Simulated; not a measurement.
# GaN: single-point calculation

GaN (Cc, 4 atoms in the cell), computed with DFT PBE, scalar-relativistic, plane waves, PAW, no spin polarisation.

The structure derives from an entry of the Crystallography Open Database. It belongs to a series of runs on one base structure; here: all Ga atoms moved +0.438 Å, as atom 1 along Cartesian [1 0 0]. Figures and captions count atoms from 1; the log counts them from 0 in places.

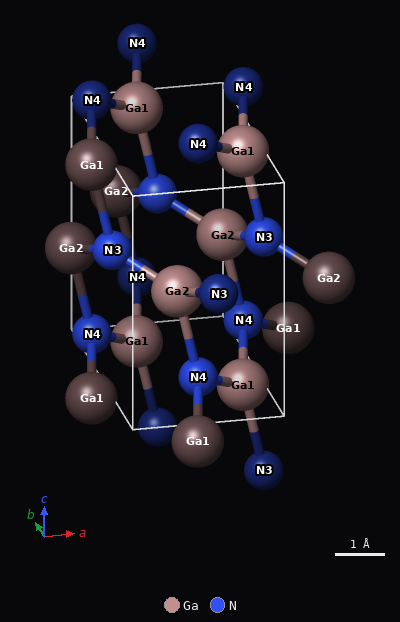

The structure as given in the input (ball-and-stick view of the cell 2 times as large as that of the calculation, set on its symmetry axes, seen at an oblique angle; neighbours outside the cell are drawn fainter; atoms are numbered from 1 in the order of the input). An atom can appear more than once, as a periodic image. Near neighbours in the periodic cell (some may lie outside the picture): Ga has 3 N at 1.61 to 1.99 Å; N has 3 Ga at 1.61 to 1.99 Å.

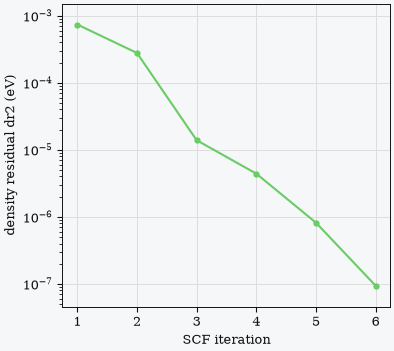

Convergence of the self-consistent field: density residual dr2 against the SCF iteration. The residual falls at every step.

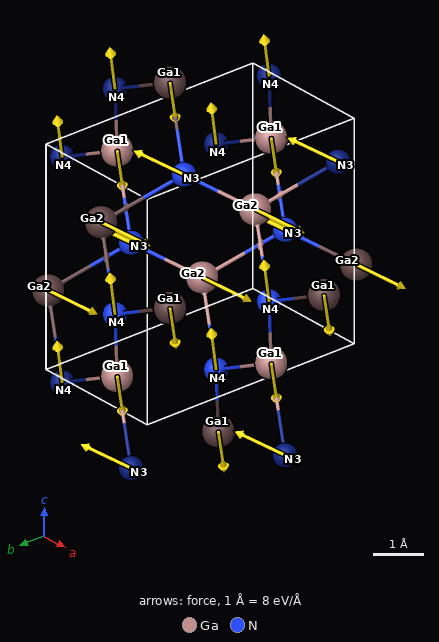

Forces on the atoms as yellow arrows (ball-and-stick view of the cell 2 times as large as that of the calculation, set on its symmetry axes, seen at an oblique angle; neighbours outside the cell are drawn fainter; atoms are numbered from 1 in the order of the input). The largest act on N3, N4 (9.54 eV/Å); Ga1, Ga2 (9.44 eV/Å). The geometry is not a stationary point of this energy.

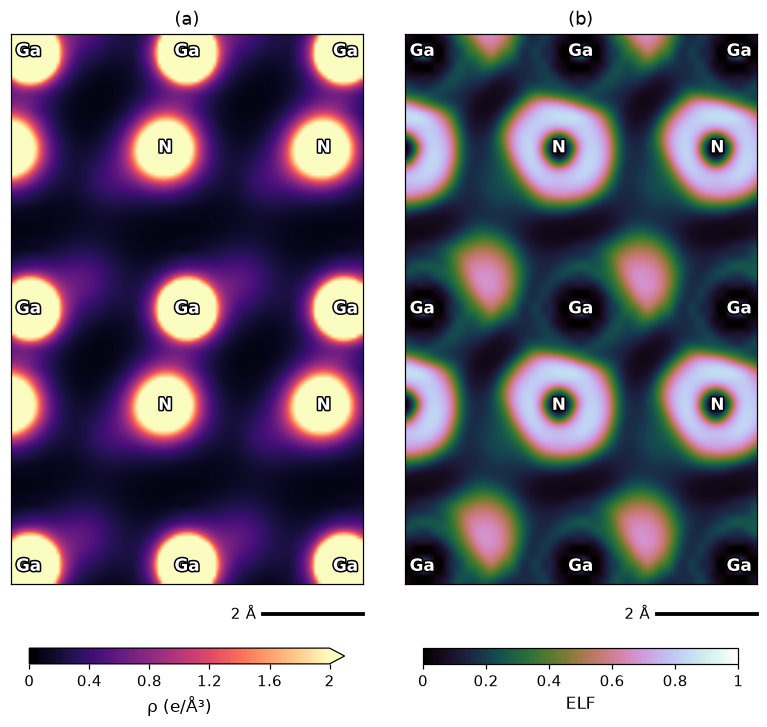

(a) valence charge density (pseudo); (b) electron localisation function on the (010) plane of the conventional cell. The section cuts through Ga and N sites. Away from the nuclei the density in this plane falls to 0.06 e/Å³ at its lowest. The plotted fields are those of the smooth pseudo-waves, so they aren't physical inside the PAW spheres.

These pictures come from the run below.

## Input file
```yaml
crystal:
  lattice:
    - [3.1799996605, 0.0, 0.0]
    - [-1.5899998303, 2.75396049, 0.0]
    - [0.0, 0.0, 5.166]
  atoms:
    - { symbol: Ga, position: [0.4709119644, 0.6666666667, 0.0] }
    - { symbol: Ga, position: [0.8042452977, 0.3333333333, 0.5] }
    - { symbol: "N", position: [0.3333333333, 0.6666666667, 0.375] }
    - { symbol: "N", position: [0.6666666667, 0.3333333333, 0.875] }
basis:
  ecutwfc: 420
kpoints:
  mp_grid: { grid: [12, 12, 6] }
hamiltonian:
  xc: pbe
scf:
  occupations: { method: gaussian, width: 0.05 }
output:
  forces: true
  stress: true
  eigenvalues: true
  write_density: true
  write_potential: true
  elf: true
  volumetric_format: npy
```

Run as:
```bash
dft run input.yaml --threads 1 --pin off --max-ram 2560MiB --backend cpu --events-out ev --progress --plain --runs-dir out
```

## What the program printed
```
Engine: dft, x86_64-unknown-linux-gnu
Pseudopotentials: kind: paw
Pseudopotential: Ga, paw, valence charge 13, recommended cutoff 420 eV (normal), Ga.paw
Pseudopotential: N, paw, valence charge 5, recommended cutoff 420 eV (normal), N.paw
Functional definition: PBE
  parameter kappa = 0.804
  parameter beta = 0.06672455060314922
  exchange = pbe_x(kappa = kappa, mu = beta*pi^2/3)
  correlation = pbe_c(beta = beta)
Crystal: 4 atoms, lattice volume = 45.242 Å³
Basis set: ecut = 420 eV, 881 PW (Γ), exchange–correlation on 48×48×72 points (8 copies of the dense FFT grid, shifted against one another)
Bands: 22, of which v1, the nominal top of the filled ones, is band 18 counted from 1 (17 counted from 0)
Symmetry: 2 space group operations
Space group: Cc (ITA 9), of the structure as read, at distance tolerance 3.6e-5 Å
k-points: 242 of 864 (time reversal used)
Non-local potential: Ga, projectors of the file, l = 0: 2, l = 1: 2, l = 2: 3, l = 3: 1
Non-local potential: N, projectors of the file, l = 0: 2, l = 1: 2, l = 2: 1
PAW form: soft (Blöchl's): semilocal exchange-correlation on the pseudo side does not see the compensation charge
PAW one-centre angular grid: Ga, 590 points (default); XC on 64 Gauss nodes
PAW one-centre angular grid: N, 110 points (default); XC on 64 Gauss nodes
Initial density: superposition of atomic densities (neutral atoms: chi_scale 0, normalization atom), corrected by the library's trained network
Initial wavefunctions: pseudopotential atomic-orbital guess
Functional: x = pbe(κ = 0.804, μ = 0.2195149727645171), c = pbe(β = 0.06672455060314922)
SCF iter   1: F=—  HF=-8332.951425 eV  |F-HF|=—  |Δ(HF+E_count)|=         —  Δρ=2.06e-3  dr2=7.39e-4  ethr=1.77e-3  ⟨swp⟩=5.4  Hψ=22803  notcnv=0
preconditioner: auto → Resta (q_TF=auto, 2.626 Å⁻¹)  ε∞=5.0  [insulator: Δε(μ)=1.679 eV  Ē_g=16.478 eV  σ=0.050 eV  W_gap=1.00  n_scr=22 (ndim 8)  ℏωp=33.1 eV  f_vac=0.001  D(μ)=0.00/eV (n_scr^D=0)  ε∞_Penn≈5.0]
SCF iter   2: F=—  HF=-8332.952681 eV  |F-HF|=—  |Δ(HF+E_count)|=   1.26e-3  Δρ=1.19e-3  dr2=2.78e-4  ethr=2.05e-6  ⟨swp⟩=2.0  Hψ=10852  notcnv=0
SCF iter   3: F=—  HF=-8332.952975 eV  |F-HF|=—  |Δ(HF+E_count)|=   2.94e-4  Δρ=2.17e-4  dr2=1.39e-5  ethr=7.71e-7  ⟨swp⟩=2.0  Hψ=9634  notcnv=0
SCF iter   4: F=—  HF=-8332.952955 eV  |F-HF|=—  |Δ(HF+E_count)|=   2.02e-5  Δρ=1.29e-4  dr2=4.41e-6  ethr=3.85e-8  ⟨swp⟩=2.0  Hψ=9628  notcnv=0
SCF iter   5: F=—  HF=-8332.952956 eV  |F-HF|=—  |Δ(HF+E_count)|=   9.98e-7  Δρ=4.77e-5  dr2=8.19e-7  ethr=1.22e-8  ⟨swp⟩=2.0  Hψ=9193  notcnv=0
SCF iter   6: F=-8332.952956 eV  HF=-8332.952957 eV  |F-HF|=3.31e-8  |Δ(HF+E_count)|=   5.45e-7  Δρ=1.45e-5  dr2=9.41e-8  ethr=2.78e-10  ⟨swp⟩=6.0  Hψ=35439  notcnv=0
SCF 1 converged in 6 iterations: F = -8332.952956 eV  dr2 = 9.41e-8
  greatest PAW one-centre occupation: 0.996 electrons in one spin orbital (limit 2), on the Ga atom at site 0 (counted from 0), in its partial waves of l = 2
SCF converged after 6 iterations
Free energy (F): -8332.952956 eV
Harris-Foulkes:  -8332.952957 eV  (|F-HF|=3.31e-8)
Internal energy: -8332.952956 eV  (E = F + TS)
E sigma→0 (E₀):  -8332.952956 eV
Fermi energy:    10.975423 eV
--- Per-component energies (eV) ---
  E_band       = -13.329320
  E_kinetic    = 499.841936
  E_local      = -3943.540282  (includes V_loc(G=0)·N_el)
  E_nonlocal   = 948.184478
  E_hartree    = 1810.357247
  E_xc         = -259.881177
  E_vxc        = -270.994942  (∫ρ·V_xc dr)
  E_paw        = -4236.981812  (= ΣΔE_a)
  E_vpaw       = -867.530550  (= ΣTr[D̂ρ^β])
  E_aug_tail   = 0.000038  (compensation charges beyond the density's cutoff)
  E_ewald      = -3150.933386
  E_smearing   = -0.000000  (= −TS)
  E_closure    = -0.000000  (closes the sum)
  Σ components = -8332.952956   (vs F -8332.952956, Δ=0.00e0)
--- Forces (eV/Å), atoms counted from 1 ---
  atom   1  Ga    -7.35066621     4.85219928     3.38674852
  atom   2  Ga    -7.35066621    -4.85219928     3.38674852
  atom   3  N      7.35074983     5.04589744    -3.38678498
  atom   4  N      7.35074983    -5.04589744    -3.38678498
  max |Σ_I F_I| component: 1.67e-4 eV/Å
--- Stress (GPa, compression-positive) ---
       45.058708       0.000000     -25.797757
        0.000000      28.517531      -0.000000
      -25.797759      -0.000000      15.077654
  P = ⅓ Tr σ = 29.5513 GPa (295.513 kbar)
--- Band table (eV; the first three rows and the last of 242) ---
  k-point 0: bands = ["-6.8943", "-6.0008", "-4.0267", "-3.9810", "-3.9028", "-3.8927", "-3.7267", "-3.7254", "-3.6368", "-3.6276", "-3.6095", "-2.0077", "2.7952", "8.1195", "8.5350", "9.8524", "10.0379", "10.1326", "11.8182", "13.9361", "18.5592", "19.5329"]
  k-point 1: bands = ["-6.8262", "-6.0471", "-4.0260", "-3.9795", "-3.9031", "-3.8914", "-3.7279", "-3.7185", "-3.6428", "-3.6307", "-3.5692", "-2.2552", "3.2692", "8.0381", "8.5428", "9.2066", "10.0227", "10.0559", "12.5005", "14.0268", "18.3352", "19.4599"]
  k-point 2: bands = ["-6.6429", "-6.1866", "-4.0202", "-3.9870", "-3.8971", "-3.8894", "-3.7199", "-3.6986", "-3.6594", "-3.6433", "-3.4381", "-2.7470", "4.4198", "7.2798", "8.5530", "8.6044", "9.9920", "10.0083", "13.4950", "14.2084", "17.9156", "18.6119"]
  k-point 241: bands = ["-6.0395", "-5.8397", "-3.9612", "-3.9042", "-3.8039", "-3.8025", "-3.7134", "-3.7122", "-3.6594", "-3.6544", "-2.2297", "-1.4141", "3.6694", "4.4959", "6.0828", "6.4212", "7.6511", "8.2814", "15.3878", "15.7442", "17.5050", "17.5772"]
```

## Results in brief

- outcome: converged
- space group (tolerance 0.01 Å): Cc (9)
- electrons treated: 36
- free energy: −8332.9530 eV
- Fermi energy: 10.975 eV
- gap on the k-point mesh: 1.69 eV
- pressure: 29.55 GPa
- largest force (length of the vector): 9.538 eV/Å
- hardware: 1 thread of Intel Xeon (Granite Rapids), 32 GiB of memory available, shared host
- wall time: 13 s
- peak memory: 0.55 GiB
